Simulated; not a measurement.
A series of calculations on AlN

**1. Relaxation**

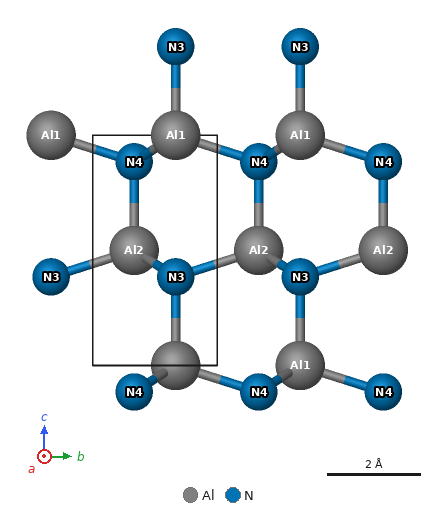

This is the input geometry for a relaxation of crystalline AlN (set up in P6_3mc). The picture is a ball-and-stick view of the cell of the calculation, repeated 1 × 2 × 1 with one cell outlined, seen along the a axis.

These are results of DFT PBE, scalar-relativistic, plane waves, PAW, not measurements.

Input
```yaml
crystal:
  lattice:
    - [3.1110021516, 0.0, 0.0]
    - [-1.5555010758, 2.6942068945, 0.0]
    - [0.0, 0.0, 4.978]
  atoms:
    - { symbol: Al, position: [0.3333333333, 0.6666666667, 0.0] }
    - { symbol: Al, position: [0.6666666667, 0.3333333333, 0.5] }
    - { symbol: "N", position: [0.3333333333, 0.6666666667, 0.385] }
    - { symbol: "N", position: [0.6666666667, 0.3333333333, 0.885] }
basis:
  ecutwfc: 420
kpoints:
  mp_grid: { grid: [12, 12, 6] }
hamiltonian:
  xc: pbe
scf:
  occupations: { method: gaussian, width: 0.02 }
output:
  forces: true
  stress: true
  eigenvalues: true
relax:
  adjacent_minimum: "off"
  f_tol: 0.005
  max_steps: 80
  cell: { stress_tol: 0.05 }
```

Launched with:
```bash
dft run input.yaml --threads 2 --pin off --max-ram 5120MiB --backend cpu --events-out ev --progress --plain --runs-dir out
```

Q: What does the optimiser find from here?

A: The largest moves relative to the cell, 0.009 Å, are those of Al1, Al2, N3 and N4. Al1 goes along +c. Largest moves by element: Al 0.009 Å, N 0.009 Å. The drawn cell changes as follows: a = b 3.111 → 3.130 Å (+0.6 %), c 4.978 → 5.018 Å (+0.8 %); the volume changes by +2.1 %. Some distances before and after: Al1–N4 1.885 → 1.902 Å. The space group stays P6_3mc (No. 186). Over 5 accepted moves (7 points after the start) the energy falls by 13.6 meV per cell of the calculation. The largest force component goes from 0.18 to under 0.0001 eV/Å. Pressure: 4.05 GPa at the start and 0.00 GPa at the end. The SCF was repeated twice at an unchanged geometry on a basis and grid sized afresh for the cell, which shifted the energy by 3.0 meV per cell of the calculation at most.

**2. Relaxation**

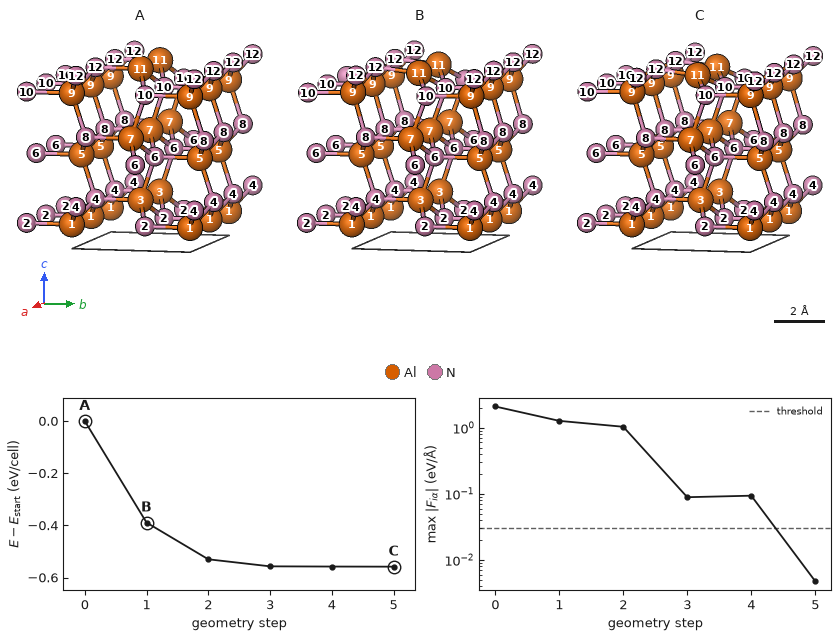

Frames of a constrained relaxation of a slab of composition AlN (cut from the P6_3mc phase), marked on the history of the run. A ball-and-stick model of the 2 × 1 repeat of the cell, outlined in the plane, without the vacuum, seen from a free direction.

Case: clean slab, lower half held. The slab is the (1 0 0) face of AlN. 6 atoms are held fixed.

The calculation used an electronic-structure code, DFT r2SCAN, scalar-relativistic, plane waves, PAW.

The input:
```yaml
crystal:
  lattice:
    - [3.1066653449, 0.0, 0.0]
    - [0.0, 4.9784048534, 0.0]
    - [0.0, 0.0, 23.277719256]
  atoms:
    - { symbol: Al, position: [0.0, 0.9983070978, 0.3651560493] }
    - { symbol: "N", position: [0.0, 0.6166929022, 0.3651560493] }
    - { symbol: Al, position: [0.5, 0.4983070978, 0.4036828923] }
    - { symbol: "N", position: [0.5, 0.1166929022, 0.4036828923] }
    - { symbol: Al, position: [0.5, 0.9983070978, 0.4807365785] }
    - { symbol: "N", position: [0.5, 0.6166929022, 0.4807365785] }
    - { symbol: Al, position: [0.0, 0.4983070978, 0.5192634215] }
    - { symbol: "N", position: [0.0, 0.1166929022, 0.5192634215] }
    - { symbol: Al, position: [0.0, 0.9983070978, 0.5963171077] }
    - { symbol: "N", position: [0.0, 0.6166929022, 0.5963171077] }
    - { symbol: Al, position: [0.5, 0.4983070978, 0.6348439507] }
    - { symbol: "N", position: [0.5, 0.1166929022, 0.6348439507] }
basis:
  ecutwfc: 500
kpoints:
  mp_grid: { grid: [9, 6, 1] }
hamiltonian:
  xc: r2scan
scf:
  occupations: { method: gaussian, width: 0.05 }
output:
  forces: true
  eigenvalues: true
  write_density: true
  write_potential: true
  elf: true
  volumetric_format: npy
relax:
  adjacent_minimum: "off"
  f_tol: 0.03
  max_steps: 70
  constraints: [{ sites: [0, 1, 2, 3, 4, 5] }]
efield:
  axis: 3
  dipole_correction: true
  ramp_width: 0.04
```

Launched with:
```bash
dft run input.yaml --threads 2 --pin off --max-ram 5120MiB --backend cpu --events-out ev --progress --plain --runs-dir out
```

What happens along the run?

Answer. The atom that moves furthest is Al11 (0.30 Å at 25° to the normal (−c side)). Largest moves by element: Al 0.30 Å, N 0.08 Å. The cell stays as it was. Near-neighbour distances that change, for instance: Al11–N12 1.900 → 1.760 Å, N8–Al9 1.888 → 1.969 Å, Al9–N12 1.888 → 1.825 Å, Al7–N10 1.888 → 1.948 Å. Bond angles that change, for instance: Al7–N10–Al11 110.7° → 101.2°, N10–Al11–N12 108.2° → 116.1°, Al9–N12–Al9 110.7° → 116.6°. Over 5 geometry steps the energy falls by 0.558 eV per cell of the calculation. Largest force component left free by the constraints: 2.1 eV/Å at the start, 0.0048 eV/Å at the end. Cost: 3 min on 2 threads of AMD EPYC 7R43 64-Core Processor (Zen 3), with other jobs on the host, peak memory 1.3 GiB. Energy changes below include the shifts from bases selected anew. From step 0 to 1: Al11 moves most (0.19 Å), energy −0.389 eV per cell of the calculation. From step 1 to 5: Al11 moves most (0.11 Å), energy −0.169 eV per cell of the calculation.

**3. Scan**

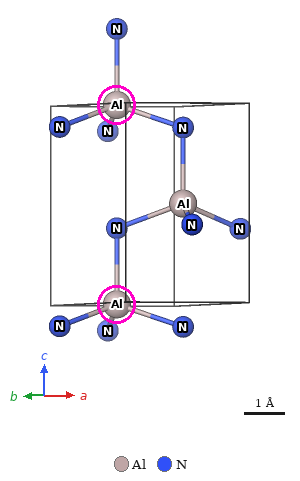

Solid AlN (P6_3mc): Al1 (one in each cell of 4 atoms) is moved over the plane of the Cartesian directions x and z, all else fixed. The picture shows the reference cell. The ringed atoms are those of the scanned coordinate. Style: ball-and-stick. Shown: the cell of the calculation, nearly along the normal of the scanned plane.

Theory: DFT PBE, scalar-relativistic, plane waves, PAW. (plane-wave cutoff 420 eV; k-point mesh 12 × 12 × 6; occupations gaussian; smearing width 0.05 eV; no spin polarisation). Energies (free energies at the smearing named) are counted from the relaxed crystal.

Input
```yaml
crystal:
  lattice:
    - [3.1302395627, 0.0, 0.0]
    - [-1.5651197814, 2.7108669813, 0.0]
    - [0.0, 0.0, 5.0179796546]
  atoms:
    - { symbol: Al, position: [0.3333333333, 0.6666666667, 0.0017287175] }
    - { symbol: Al, position: [0.6666666667, 0.3333333333, 0.5017287175] }
    - { symbol: "N", position: [0.3333333333, 0.6666666667, 0.3832712825] }
    - { symbol: "N", position: [0.6666666667, 0.3333333333, 0.8832712825] }
basis:
  ecutwfc: 420
kpoints:
  mp_grid: { grid: [12, 12, 6] }
hamiltonian:
  xc: pbe
scf:
  occupations: { method: gaussian, width: 0.05 }
output:
  forces: true
  stress: true
  eigenvalues: true
  write_density: true
  write_potential: true
  elf: true
  volumetric_format: npy
```

Command:
```bash
dft run input.yaml --threads 2 --pin off --max-ram 5120MiB --backend cpu --events-out ev --progress --plain --runs-dir out
```

> Give the energy at each point on a grid with rows −0.450, −0.225, 0.000, 0.225, 0.450 and columns −0.450, −0.225, 0.000, 0.225, 0.450 (displacement along x (Å); displacement along z (Å)).

Rows: displacement along x (Å); columns: displacement along z (Å); values in eV/cell.

```csv
,−0.450,−0.225,0.000,0.225,0.450
−0.450,4.17,2.89,1.75,1.62,3.61
−0.225,1.77,0.93,0.39,0.89,3.71
0.000,1.11,0.38,0.00,0.69,3.80
0.225,1.77,0.93,0.39,0.89,3.71
0.450,4.17,2.89,1.75,1.62,3.61
```

In pairs of (displacement along x (Å); displacement along z (Å)): the lowest computed point lies at (0.000, 0.000) (0.00 eV/cell), the highest at (−0.450, −0.450), (0.450, −0.450) (4.17 eV/cell).
